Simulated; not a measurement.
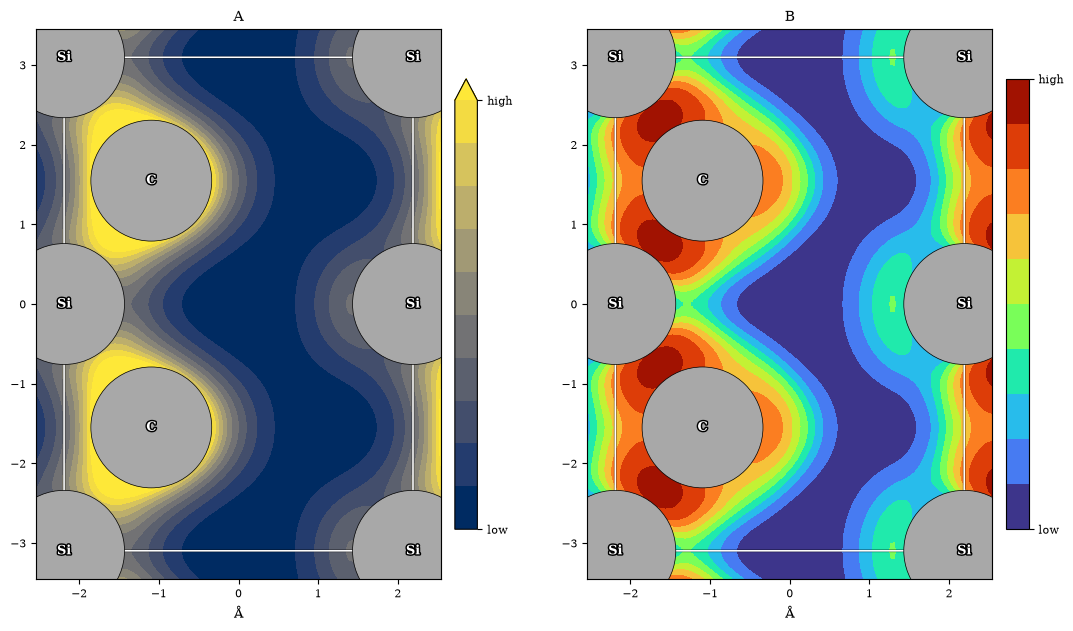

SiC: 2 fields on the (11̄0) plane of the conventional cell, with unlabelled colour scales. Grey discs cover the atomic cores.

Space group F-43m.

These are results of an electronic-structure code, DFT PBE, scalar-relativistic, plane waves, PAW, not measurements.

```
CELL_PARAMETERS angstrom
0.00000 0.00000 4.37963
0.00001 -4.37964 0.00000
4.37895 -0.00001 0.00000
ATOMIC_POSITIONS crystal
Si 0.50000 0.00000 0.00000
Si 0.00000 0.50000 0.00000
Si 0.50000 0.50000 0.50000
Si 0.00000 0.00000 0.50000
C 0.75000 0.75000 0.75000
C 0.25000 0.25000 0.75000
C 0.75000 0.25000 0.25000
C 0.25000 0.75000 0.25000
```

Q: Which field does each panel show? The fields are: electron localisation function and valence pseudo-density.

A: Panel A: valence pseudo-density. Panel B: electron localisation function. From the grid: Si–C (1.90 Å): ρ at the midpoint is about 0.87 e/Å³; the ELF peaks at about 0.95 between the atoms: a shared electron pair.

The PBE cell relaxation behind this (4 atoms in its input) took 55 s (wall time) on one thread of Intel Xeon Platinum 8259CL (Skylake/Cascade Lake), with a peak memory of 0.49 GiB. The host was shared, so the time is rough. The program was a development build.
